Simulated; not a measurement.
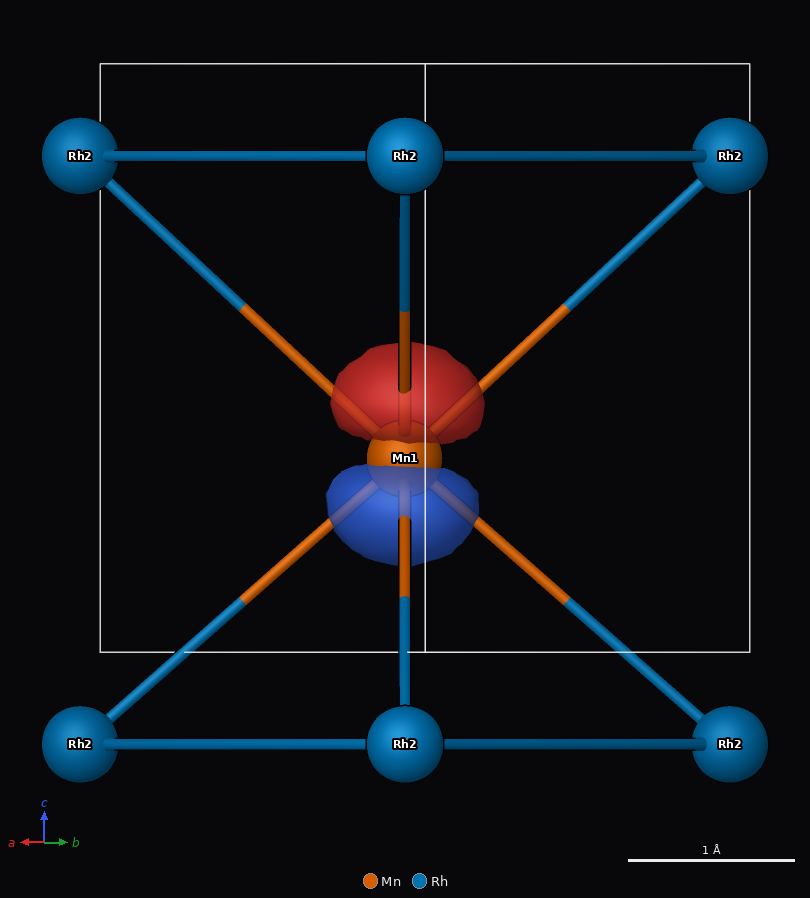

MnRh: one atom of the 2-atom cell (and its periodic copies) was moved a little. Density after less density before, blue at +0.8 and red at −0.8 e/Å³, seen along [110]; cell a = 2.78 Å, b = 2.78 Å, c = 3.56 Å, α = 90.00°, β = 90.00°, γ = 90.00°. The lobes lie largely inside the PAW sphere, where the density is a smoothed one.

Space group P4/mmm; spin-polarised. Net moment 3.4 μB in the 2-atom cell of the calculation; other magnetic orders weren't tried.

Theory: DFT PBE, scalar-relativistic, plane waves, PAW.

Question: Find the displaced atom and its direction.

Answer: Mn1 moved towards the blue lobe, downwards in the picture. In the run the shift was 0.05 Å along [0 0 −1] in the axes of the cell drawn.

Question: How much does the computed force on the atom change?

Answer: The force on it changes by 0.35 eV/Å along the move, against it: a stiffness of about 7 eV/Å² for this sublattice shift.

Time and hardware: of two timed runs behind this (inputs of 2 atoms), the shorter needed 8 s of wall time and the longer 39 s, on 2 threads of Intel Xeon 6975P-C (Granite Rapids). The hosts were shared, so the times are rough. The program was a development build.
